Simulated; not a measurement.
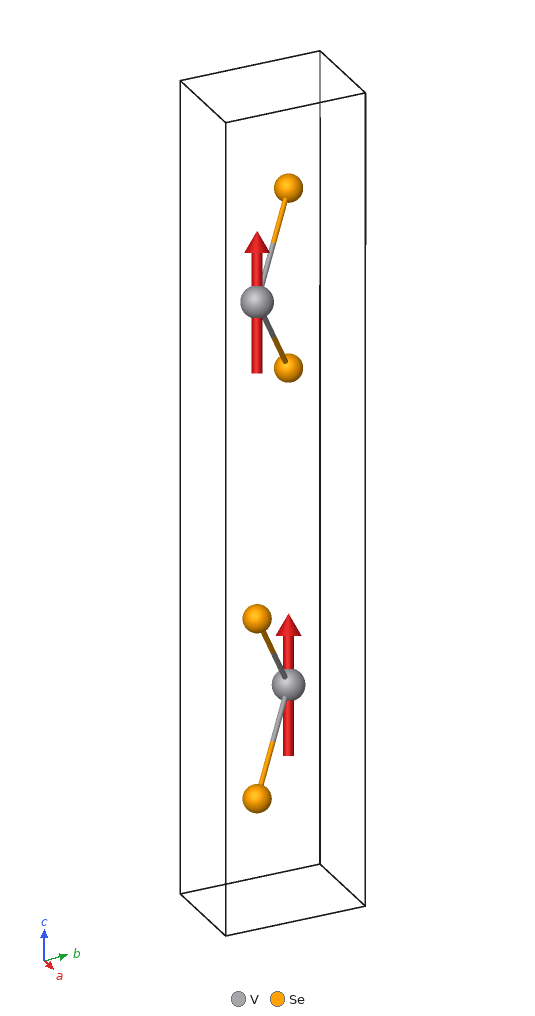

We look at a ball-and-stick model of the crystal slightly off an axis. The simulation cell is drawn as a box. Arrows are the site magnetic moments above 0.25 μB (those induced on non-metal atoms are left out); longer means larger, and red and blue are up and down (without spin-orbit coupling the axis itself is arbitrary).

This is the state reached for VSe₂. All computed values are from DFT PBE, scalar-relativistic, plane waves, PAW. Settings: plane-wave cutoff 420 eV, k-mesh 12×12×4, Gaussian smearing of 0.1 eV, collinear spins.

### Describe the spin arrangement.

Ferromagnetic (within this cell). Site moments: 2 V +0.9 μB. The net spin moment of the whole cell is 2.0 μB.

It goes back to a structure listed in the Materials Project, with elements exchanged, so it need not be a known form of the compound. Atoms and cell were optimised with DFT PBE, scalar-relativistic, plane waves, PAW.

Cost: the PBE cell relaxation behind this (6 atoms in its input) needed 3.5 min of wall time on one thread of Intel Xeon 6975P-C (Granite Rapids), with a peak memory of 0.92 GiB. The host was shared with other jobs. The program was a development build.
